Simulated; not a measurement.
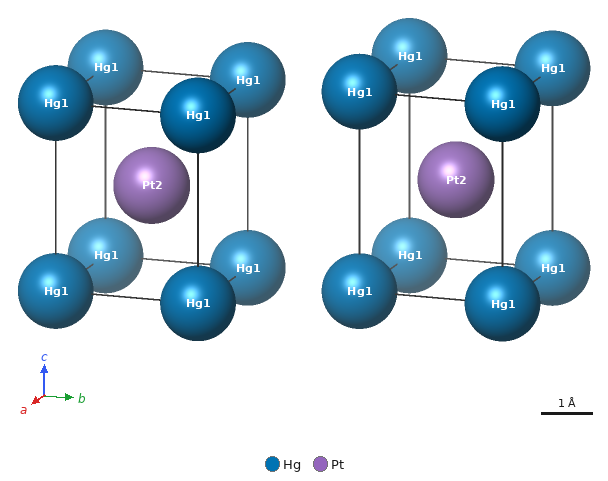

Two geometries of solid HgPt (set up in P4/mmm) (coarse preliminary run), drawn at one scale. One is the start of a relaxation, the other its converged end. A spheres-only model of the cell of the calculation, seen slightly off an axis.

Computed with DFT PBE, scalar-relativistic, plane waves, PAW. Settings: plane-wave cutoff 420 eV; k-point mesh 6 × 6 × 6; occupations gaussian; smearing width 0.1 eV; no spin polarisation; cell and atoms relaxed; force threshold 0.05 eV/Å; at most 80 steps.

Which geometry has the lower energy?

Answer. The right one is the relaxed one. Over 5 accepted moves (6 points after the start) the energy falls by 47.2 meV per atom. All forces vanish by symmetry, so only the cell relaxes. The pressure goes from 12.17 to −0.02 GPa. At 1 point the geometry stayed and the basis and grid were re-selected for the new cell (energy shift of 0.5 meV per atom at most each time). No atom moves by more than 0.005 Å relative to the cell. The volume changes by +7.3 %, with a = b 2.971 → 2.986 Å (+0.5 %), c 3.825 → 4.061 Å (+6.2 %). Some distances before and after: Hg1–Pt2 2.841 → 2.929 Å, Hg1–Hg1 2.971 → 2.986 Å, Pt2–Pt2 2.971 → 2.986 Å. The space group stays P4/mmm (No. 123). The run took of the order of 10 core-seconds on a shared host.

Hardware used: one thread of Intel Xeon Platinum 8488C (Sapphire Rapids). The machine was shared, and the program was a development build.
